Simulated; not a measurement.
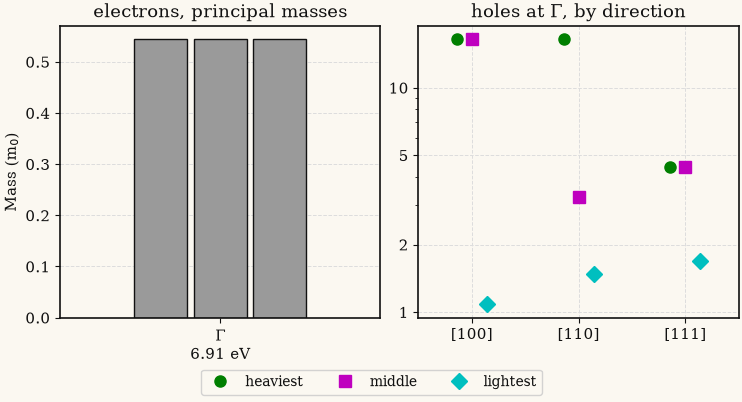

Effective masses at the band extrema of rocksalt KF, space group Fm-3m (No. 225), 2 atoms in the primitive cell, in a cell relaxed beforehand (cubic a = 5.318 Å), in units of the free-electron mass, from finite differences of the levels. Left, the three principal masses of each conduction valley, with its energy above the valence top; right, the masses of the bands that meet at the valence top.

Computed with an electronic-structure code: r2SCAN, built-in PAW set, no spin polarisation, no spin-orbit coupling, 8×8×8 k mesh, 500 eV cutoff.

Question: What are the masses of the lowest valley?

Answer: It lies at Γ, 6.91 eV above the valence top, and is isotropic with m* = 0.544.

Question: How do the hole masses depend on direction?

Answer: Along [100] 16.5, 16.5 and 1.08; along [110] 16.5, 3.25 and 1.48; along [111] 4.44, 4.44 and 1.68.

Not shown: another valence maximum at X, 0.047 eV under the top.

The PAW data sets were made with another functional. LDA, GGA and most meta-GGA functionals understate gaps. Without spin-orbit coupling the bands that meet at the top aren't the heavy and light holes of experiment. An understated gap makes light masses too light.

Run time: the run behind this (2 atoms in its input, 3 SCF iterations) took 1.7 s on one thread of Intel Xeon 6975P-C (Granite Rapids), with a peak memory of 0.39 GiB. The command was `dft run input.yaml --threads 1 --pin off --max-ram 3072MiB --backend cpu --events-out ev --progress --plain --runs-dir out`. The host was shared with other jobs. The program was a development build.
